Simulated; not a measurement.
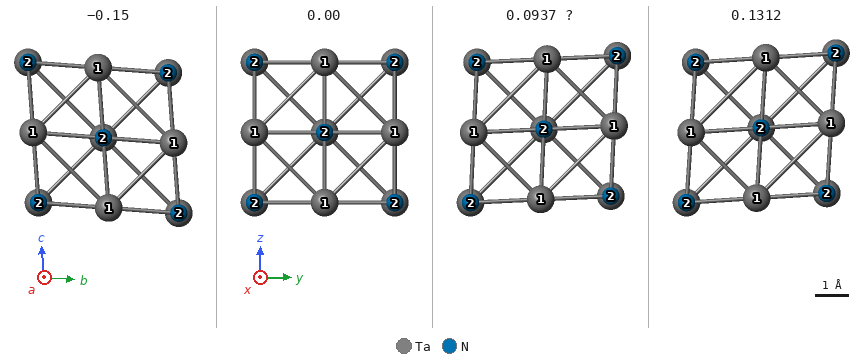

Energy scan for a crystal of TaN (Fm-3m), in which the cell is strained in shear in the yz plane, with the atoms kept at their fractional coordinates. x, y and z are the Cartesian axes of the input. The picture is a ball-and-stick view of the conventional cell (4 times the calculation's cell), seen along the a axis. Lengths and directions refer to the drawn axes.

All numbers below come from DFT PBEsol, scalar-relativistic, plane waves, PAW. (plane-wave cutoff 420 eV; k-point mesh 24 × 24 × 24; occupations gaussian; smearing width 0.15 eV; no spin polarisation). Energies (free energies at the smearing named) are counted from the relaxed crystal.

```
engineering shear strain  energy change (meV/atom)
                 −0.1500                      45.2
                 −0.0750                      12.2
                  0.0000                       0.0
                  0.0375                       2.8
                  0.0937                         ?
                  0.1125                      27.0
                  0.1312                      35.9
```

**Estimate the missing energy from the other rows, and compare with the calculation.**

A straight line between the two neighbours gives 20.9 meV/atom. A cubic through the four nearest rows (0.0000, 0.0375, 0.1125, 0.1312) gives, with Lagrange weights, (−0.0716)(0.0) + (0.2507)(2.8) + (1.2516)(27.0) + (−0.4306)(35.9) = 19.0 meV/atom. The calculation gives 19.0 meV/atom, so the cubic is right to the digits shown and the straight line 1.9 meV/atom too high, as the curve bends upwards here.

The whole profile:

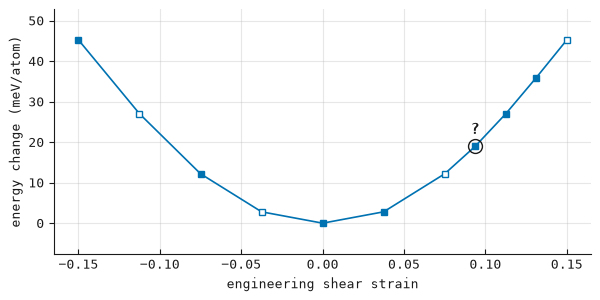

Time and hardware: 7 of the runs behind this (PBEsol single point; inputs of 2 atoms) took 14 to 47 s of wall time each (median 45 s), on one thread of Arm Neoverse V1. Launch command: `dft run input.yaml --threads 1 --pin off --max-ram 2560MiB --backend cpu --events-out ev --progress --plain --runs-dir out`. The hosts were shared, so the times are rough. The program was a development build.
